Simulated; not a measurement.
**Mending a geometry relaxation on HgTe**

System: HgTe (F-43m, 2 atoms in the cell).
Method of run A: DFT, PBE, plane waves, PAW, Ueff = 40 eV on Te p, no spin polarisation.

The structure was made by swapping elements on the sites of another compound; it need not be a known phase. Some settings of this run were made unusual or wrong on purpose. Text and figures count atoms from 1; the logs count them from 0 in places.

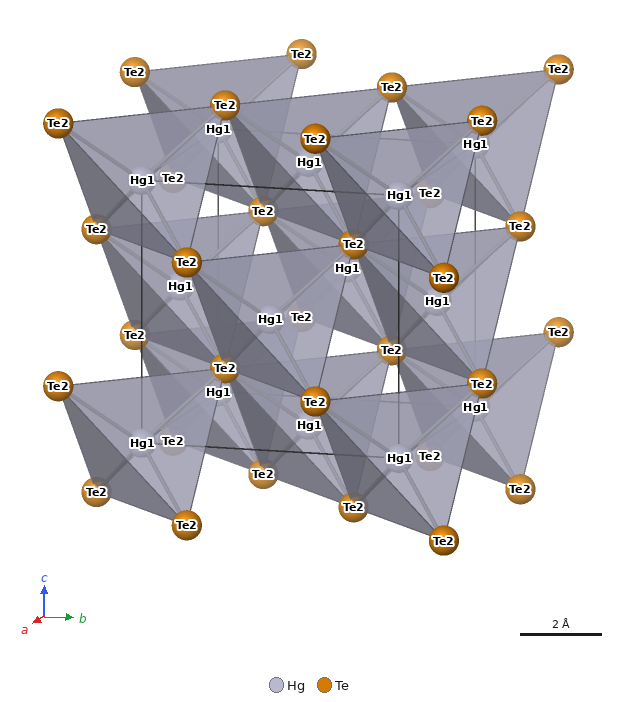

The input geometry (polyhedral view of the cell 4 times as large as that of the calculation, set on its symmetry axes, seen slightly off an axis; polyhedra are completed across the faces of the cell; atoms are numbered from 1 in the order of the input).

## The input, run A
```yaml
crystal:
  lattice:
    - [0.0, 3.3250299014, 3.3250299014]
    - [3.3250299014, 0.0, 3.3250299014]
    - [3.3250299014, 3.3250299014, 0.0]
  atoms:
    - { symbol: Hg, position: [0.0, 0.0, 0.0] }
    - { symbol: Te, position: [0.25, 0.25, 0.25] }
basis:
  ecutwfc: 420
kpoints:
  mp_grid: { grid: [12, 12, 12] }
hamiltonian:
  xc: pbe
  hubbard: { sites: [{ species: Te, l: p, u_eff: 40.0 }] }
scf:
  occupations: { method: gaussian, width: 0.1 }
  max_iter: 60
output:
  forces: true
  eigenvalues: true
  stress: true
relax:
  adjacent_minimum: "off"
  f_tol: 0.01
  max_steps: 60
  cell: { stress_tol: 0.1 }
```

Command:
```bash
dft run input.yaml --threads 1 --pin off --max-ram 2560MiB --backend cpu --events-out ev --progress --plain --runs-dir out
```

Hardware: 1 thread of Arm Neoverse V2, 24 GiB of memory available, shared host.

## Output, shortened to warnings, some set-up lines, iterations and results (run A)
```
Basis set: ecut = 420 eV, 1459 PW (Γ), exchange–correlation on 64×64×64 points (8 copies of the dense FFT grid, shifted against one another)
Symmetry: 24 space group operations
k-points: 72 of 1728 (time reversal used)
Initial density: superposition of atomic densities (chi_scale 0.1, normalization cell, long waves kept (reshape's long-wave potential 0.00 eV rms))
[...]
SCF iter   1: F=—  HF=-20776.204596 eV  |F-HF|=—  |Δ(HF+E_count)|=         —  Δρ=4.46e-2  dr2=3.22e0  ethr=3.10e-3  ⟨swp⟩=5.5  Hψ=7161  notcnv=0
SCF iter   2: F=—  HF=-20781.987820 eV  |F-HF|=—  |Δ(HF+E_count)|=    5.78e0  Δρ=2.69e-2  dr2=5.08e-1  ethr=3.10e-3  ⟨swp⟩=3.0  Hψ=3367  notcnv=0
SCF iter   3: F=—  HF=-20785.262031 eV  |F-HF|=—  |Δ(HF+E_count)|=    3.27e0  Δρ=2.83e-2  dr2=5.99e-1  ethr=1.41e-3  ⟨swp⟩=2.0  Hψ=3744  notcnv=0
SCF iter   4: F=—  HF=-20785.041710 eV  |F-HF|=—  |Δ(HF+E_count)|=   2.20e-1  Δρ=2.11e-3  dr2=3.13e-3  ethr=1.41e-3  ⟨swp⟩=3.0  Hψ=4078  notcnv=0
SCF iter   5: F=—  HF=-20785.040830 eV  |F-HF|=—  |Δ(HF+E_count)|=   8.80e-4  Δρ=3.48e-4  dr2=9.71e-5  ethr=8.70e-6  ⟨swp⟩=3.0  Hψ=3457  notcnv=0
[... 18 lines ...]
SCF iter   3: F=—  HF=-20785.045604 eV  |F-HF|=—  |Δ(HF+E_count)|=   5.67e-8  Δρ=4.45e-6  dr2=4.52e-9  ethr=1.29e-10  ⟨swp⟩=2.0  Hψ=2015  notcnv=0
SCF iter   4: F=—  HF=-20785.045604 eV  |F-HF|=—  |Δ(HF+E_count)|=   1.77e-9  Δρ=8.30e-7  dr2=1.27e-10  ethr=1.26e-11  ⟨swp⟩=2.2  Hψ=2843  notcnv=0
SCF iter   5: F=-20785.045604 eV  HF=-20785.045604 eV  |F-HF|=3.64e-12  |Δ(HF+E_count)|=  1.71e-10  Δρ=1.89e-7  dr2=6.79e-12  ethr=1.00e-12  ⟨swp⟩=5.2  Hψ=6207  notcnv=0
SCF 4 converged in 5 iterations: F = -20785.045604 eV  dr2 = 6.79e-12
relax step   4: F+E_penalty+E_count = -20785.04560396 eV  Δ(F+E_penalty+E_count) = +3.623e-4 eV  max|allowed force component| = 2.371e-17 eV/Å  Δτ_max = 0.0000 Å  P = -0.015 …
basis re-selected at this cell: Δ(F+E_penalty+E_count) = +3.623e-4 eV, ΔP = +0.001 GPa vs the last step (what re-selecting the basis moved, of the pressure what is left beyond the Pulay correction that the steps carried, after the strain that the cell walked since its last selection, with what the …
SCF converged after 5 iterations
Free energy (F): -20785.045604 eV
Harris-Foulkes:  -20785.045604 eV  (|F-HF|=3.64e-12)
Internal energy: -20785.045604 eV  (E = F + TS)
E sigma→0 (E₀):  -20785.045604 eV
Fermi energy:    3.027569 eV
--- Per-component energies (eV) ---
  E_band       = -904.491195
  E_kinetic    = 784.504098
  E_local      = -4938.680596  (includes V_loc(G=0)·N_el)
  E_nonlocal   = -231.047634
  E_hartree    = 2388.685942
  E_xc         = -342.017218
  E_vxc        = -362.969903  (∫ρ·V_xc dr)
  E_hubbard    = 2.515461  (on-site DFT+U / exact-exchange correction)
  E_vhub       = -112.398550  (the Hubbard potential's part of the band-sum identity)
  E_paw        = -14608.706227  (= ΣΔE_a)
  E_vpaw       = -821.271217  (= ΣTr[D̂ρ^β])
  E_aug_tail   = 0.000740  (compensation charges beyond the density's cutoff)
  E_ewald      = -3840.300170
  E_smearing   = -0.000000  (= −TS)
  E_closure    = 0.000000  (closes the sum)
  Σ components = -20785.045604   (vs F -20785.045604, Δ=0.00e0)
--- Forces (eV/Å), atoms counted from 1 ---
  atom   1  Hg     0.00000000     0.00000000     0.00000000
  atom   2  Te    -0.00000000     0.00000000     0.00000000
  max |Σ_I F_I| component: 8.21e-17 eV/Å
--- Stress (GPa, compression-positive) ---
       -0.014832      -0.000000      -0.000000
       -0.000000      -0.014832       0.000000
       -0.000000       0.000000      -0.014832
  P = ⅓ Tr σ = -0.0148 GPa (-0.148 kbar)
Occupation matrices written to [file]
--- Relaxed structure (3 steps of the walk, 3 accepted, 1 SCFs on fresh bases) ---
  F+E_penalty+E_count = -20785.04560396 eV   max|allowed force component| = 2.371e-17 eV/Å   (the final SCF, on the basis selected at the relaxed cell)
  cell:  # Å, volume = 71.9075 Å³
    - [1.019074406579118e-34, 3.300512493736174, 3.300512493736174]
    - [3.300512493736174, 3.821529024671693e-33, 3.300512493736174]
    - [3.300512493736174, 3.300512493736174, 5.044418312566635e-33]
  atoms:
[...]
```

Q: What should be changed in this input?

A: A setting was made wrong on purpose: an enormous or negative U (`hamiltonian.hubbard`). Such a U lies far outside the physical range. The run converged all the same; its numbers are those of the faulty input and shouldn't be used.

A run of the same system that converges differs from this input as follows (lines with − go, lines with + come):
```diff
-  hubbard: { sites: [{ species: Te, l: p, u_eff: 40.0 }] }
-  max_iter: 60
```

## Output, shortened to warnings, some set-up lines, iterations and results (run B)
```
Basis set: ecut = 420 eV, 1459 PW (Γ), exchange–correlation on 64×64×64 points (8 copies of the dense FFT grid, shifted against one another)
Symmetry: 24 space group operations
k-points: 72 of 1728 (time reversal used)
Initial density: superposition of atomic densities (neutral atoms: chi_scale 0, normalization atom), corrected by the library's trained network
[...]
SCF iter   1: F=—  HF=-20793.749492 eV  |F-HF|=—  |Δ(HF+E_count)|=         —  Δρ=1.21e-3  dr2=2.52e-3  ethr=1.77e-3  ⟨swp⟩=5.9  Hψ=7401  notcnv=0
SCF iter   2: F=—  HF=-20793.749490 eV  |F-HF|=—  |Δ(HF+E_count)|=   1.95e-6  Δρ=5.61e-4  dr2=2.77e-4  ethr=7.00e-6  ⟨swp⟩=2.5  Hψ=3067  notcnv=0
SCF iter   3: F=—  HF=-20793.749588 eV  |F-HF|=—  |Δ(HF+E_count)|=   9.83e-5  Δρ=2.10e-4  dr2=3.09e-5  ethr=7.69e-7  ⟨swp⟩=2.0  Hψ=2161  notcnv=0
SCF iter   4: F=—  HF=-20793.749682 eV  |F-HF|=—  |Δ(HF+E_count)|=   9.44e-5  Δρ=7.94e-5  dr2=4.85e-6  ethr=8.59e-8  ⟨swp⟩=2.0  Hψ=2214  notcnv=0
SCF iter   5: F=—  HF=-20793.749707 eV  |F-HF|=—  |Δ(HF+E_count)|=   2.45e-5  Δρ=1.55e-5  dr2=1.57e-7  ethr=1.35e-8  ⟨swp⟩=2.0  Hψ=2235  notcnv=0
SCF iter   6: F=-20793.749708 eV  HF=-20793.749708 eV  |F-HF|=2.61e-8  |Δ(HF+E_count)|=   1.47e-6  Δρ=2.28e-6  dr2=4.73e-9  ethr=2.78e-10  ⟨swp⟩=7.1  Hψ=7120  notcnv=0
SCF 1 converged in 6 iterations: F = -20793.749708 eV  dr2 = 4.73e-9
relax step   1: F+E_penalty+E_count = -20793.74970835 eV  Δ(F+E_penalty+E_count) = +0.000e0 eV  max|allowed force component| = 6.823e-17 eV/Å  Δτ_max = 0.0000 Å  P = +0.009 …
SCF iter   1: F=—  HF=-20793.749705 eV  |F-HF|=—  |Δ(HF+E_count)|=         —  Δρ=2.34e-6  dr2=5.10e-9  ethr=8.36e-8  ⟨swp⟩=4.0  Hψ=11831  notcnv=0
SCF iter   2: F=—  HF=-20793.749708 eV  |F-HF|=—  |Δ(HF+E_count)|=   3.12e-6  Δρ=1.25e-6  dr2=1.31e-9  ethr=1.42e-11  ⟨swp⟩=3.3  Hψ=3518  notcnv=0
SCF iter   3: F=—  HF=-20793.749708 eV  |F-HF|=—  |Δ(HF+E_count)|=   9.95e-9  Δρ=6.90e-7  dr2=4.73e-10  ethr=3.65e-12  ⟨swp⟩=2.1  Hψ=2241  notcnv=0
SCF iter   4: F=-20793.749708 eV  HF=-20793.749708 eV  |F-HF|=4.00e-11  |Δ(HF+E_count)|=  8.22e-10  Δρ=1.41e-7  dr2=2.59e-11  ethr=1.00e-12  ⟨swp⟩=3.7  Hψ=6684  notcnv=0
SCF 2 converged in 4 iterations: F = -20793.749708 eV  dr2 = 2.59e-11
relax step   2: F+E_penalty+E_count = -20793.74970836 eV  Δ(F+E_penalty+E_count) = -5.584e-9 eV  max|allowed force component| = 7.517e-17 eV/Å  Δτ_max = 0.0000 Å  P = +0.009 …
basis re-selected at this cell: Δ(F+E_penalty+E_count) = -5.584e-9 eV, ΔP = +0.000 GPa vs the last step (what re-selecting the basis moved, of the pressure what is left beyond the Pulay correction that the steps carried, after the strain that the cell walked since its last selection, with what the …
SCF converged after 4 iterations
Free energy (F): -20793.749708 eV
Harris-Foulkes:  -20793.749708 eV  (|F-HF|=4.00e-11)
Internal energy: -20793.749544 eV  (E = F + TS)
E sigma→0 (E₀):  -20793.749626 eV
Entropy (-TS):   -0.000164 eV (-0.082 meV/atom)
Fermi energy:    7.492063 eV
--- Per-component energies (eV) ---
  E_band       = -806.922943
  E_kinetic    = 782.764888
  E_local      = -4986.773616  (includes V_loc(G=0)·N_el)
  E_nonlocal   = -237.679879
  E_hartree    = 2410.534368
  E_xc         = -343.866063
  E_vxc        = -365.270352  (∫ρ·V_xc dr)
  E_paw        = -14606.746607  (= ΣΔE_a)
  E_vpaw       = -821.033592  (= ΣTr[D̂ρ^β])
  E_aug_tail   = 0.000734  (compensation charges beyond the density's cutoff)
  E_ewald      = -3811.983370
  E_smearing   = -0.000164  (= −TS)
  E_closure    = 0.000000  (closes the sum)
  Σ components = -20793.749708   (vs F -20793.749708, Δ=0.00e0)
--- Forces (eV/Å), atoms counted from 1 ---
  atom   1  Hg     0.00000000     0.00000000    -0.00000000
  atom   2  Te    -0.00000000     0.00000000    -0.00000000
  max |Σ_I F_I| component: 9.02e-17 eV/Å
--- Stress (GPa, compression-positive) ---
        0.008995       0.000000      -0.000000
       -0.000000       0.008995       0.000000
       -0.000000       0.000000       0.008995
  P = ⅓ Tr σ = 0.0090 GPa (0.090 kbar)
--- Relaxed structure (1 steps of the walk, 1 accepted, 1 SCFs on fresh bases) ---
  F+E_penalty+E_count = -20793.74970836 eV   max|allowed force component| = 7.517e-17 eV/Å   (the final SCF, on the basis selected at the relaxed cell)
  cell:  # Å, volume = 73.5219 Å³
    - [0.0, 3.3250299014, 3.3250299014]
    - [3.3250299014, 0.0, 3.3250299014]
    - [3.3250299014, 3.3250299014, 0.0]
  atoms:
    - { symbol: Hg, position: [0.0, 0.0, 0.0] }
    - { symbol: Te, position: [0.25, 0.25, 0.25] }
```

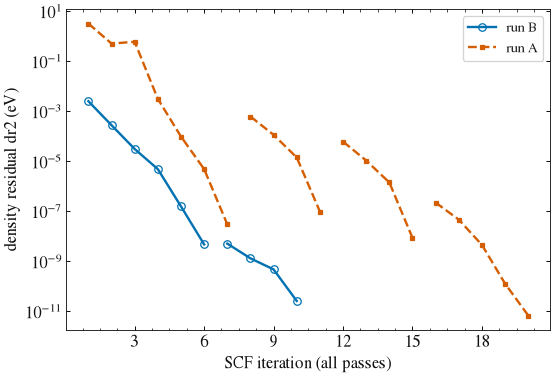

Convergence of the two runs: density residual dr2 against the SCF iteration. A break in a curve parts two SCF passes. Run B takes 10 iterations in all, and run A takes 20.

## The two runs side by side

| quantity | run A | run B |
| --- | --- | --- |
| outcome | converged | converged |
| free energy per atom (eV) | −10392.5228 | −10396.8749 |
| gap on the mesh (eV) | 5.25 | 0.00 |
| pressure (GPa) | −0.01 | 0.01 |
| volume per atom (Å³) | 35.95 | 36.76 |
| largest force (eV/Å) | 0.000 | 0.000 |
| SCF iterations | 20 | 10 |
| irreducible k-points | 72 | 72 |
| wall time (shared host) | 45 s | 20 s |

The total energies belong to different models, so their difference says nothing on which is more stable or more accurate. The gap of 5.25 eV on the mesh closes. The volume per atom goes from 35.95 to 36.76 Å³. U penalises partly filled orbitals: filled states of the shell move down and empty ones up, so the larger U gives the wider gap. The SCF takes 10 iterations over all geometry steps against 20. On the same kind of shared host run B took about 0.45 times as long. The two runs start from different initial densities, which also moves the count.

Notes on run B: Spin–orbit coupling is left out, which matters for Hg.
